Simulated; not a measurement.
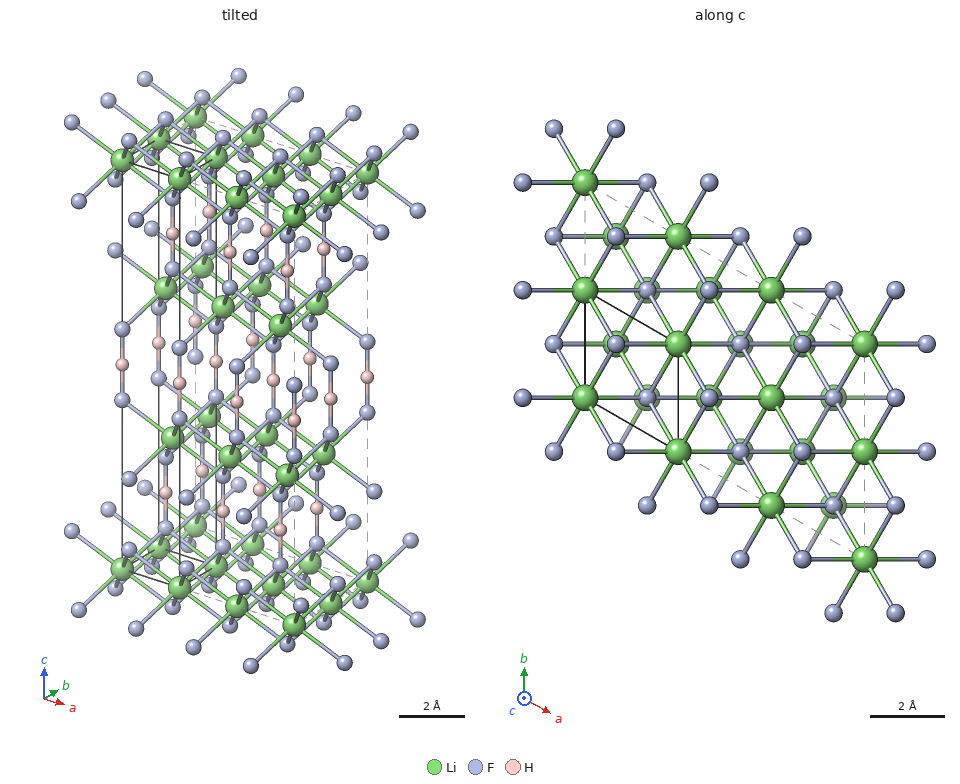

Shown here is a ball-and-stick view of the crystal, taken slightly off an axis and along the c axis. The structure is repeated 3×2×1 times; solid lines mark one drawn cell (a repeat of the simulation cell). A few atoms beyond the faces are included. Cell: a = 2.935 Å, b = 2.935 Å, c = 13.094 Å, α = 90.00°, β = 89.96°, γ = 120.00°.

- The structure is one of LiHF2.
- Within 0.01 Å the space group is R-3m (No. 166), rhombohedral (trigonal R): delafossite (3R) type.
- In the cell are 3 Li, 3 H, 6 F, which makes 3 formula units.

It goes back to a structure listed in the Materials Project. Earlier steps of the study may have refined or changed the cell and positions. A calculation with the program used it as input.

At this level of theory the cell isn't at rest (compressed, at 5 GPa), so its distances can differ from those at equilibrium, the more so the softer the solid.

Run time: the PBE single point behind this (4 atoms in its input) took 1.3 s (wall time) on 4 threads of Arm Neoverse N1, with a peak memory of 0.33 GiB. The host was shared, so the time is rough. The program was a development build.
